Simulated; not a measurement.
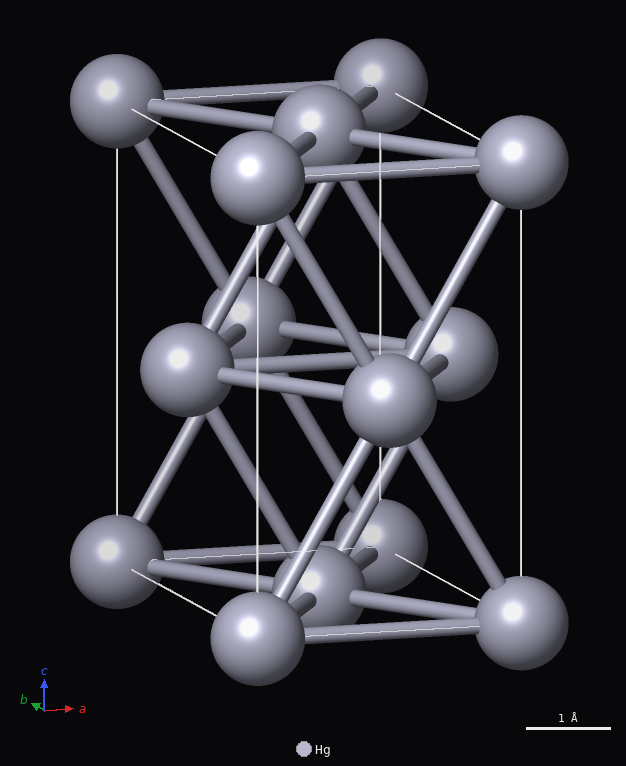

We look at a ball-and-stick model of the crystal slightly off an axis. Atoms at the boundary of the conventional unit cell (the box) are drawn once for each face, edge or corner they touch.

Hg, space group Fmmm (No. 69), a = 3.31 Å, b = 5.36 Å, c = 5.58 Å, α = 90.00°, β = 90.00°, γ = 90.00°.

Method used: DFT, r2SCAN, plane waves, PAW. It ran with a 500 eV plane-wave basis, k-points about 0.22 Å⁻¹ apart, Fermi-Dirac smearing of 0.02 eV, no spin polarisation.

### What is the band gap, if any?

No gap: in this calculation bands cross the Fermi level.

### How far is the cell from zero pressure?

The computed pressure is 2.0 GPa (compressed: it would expand). The stress isn't hydrostatic: its largest component is 2.5 GPa in size.

Starting structure: a structure listed in the Materials Project. Earlier steps of the study, as a rule a relaxation of our own, may have changed the cell and positions, so they can lie some per cent off the listed ones. A calculation with the program used it as input.

Cost: the r2SCAN single point behind this (6 atoms in its input) took 31 s of wall time on 4 threads of Arm Neoverse V1, with a peak memory of 1.2 GiB. The host was shared, so the time is rough. The program was a development build.
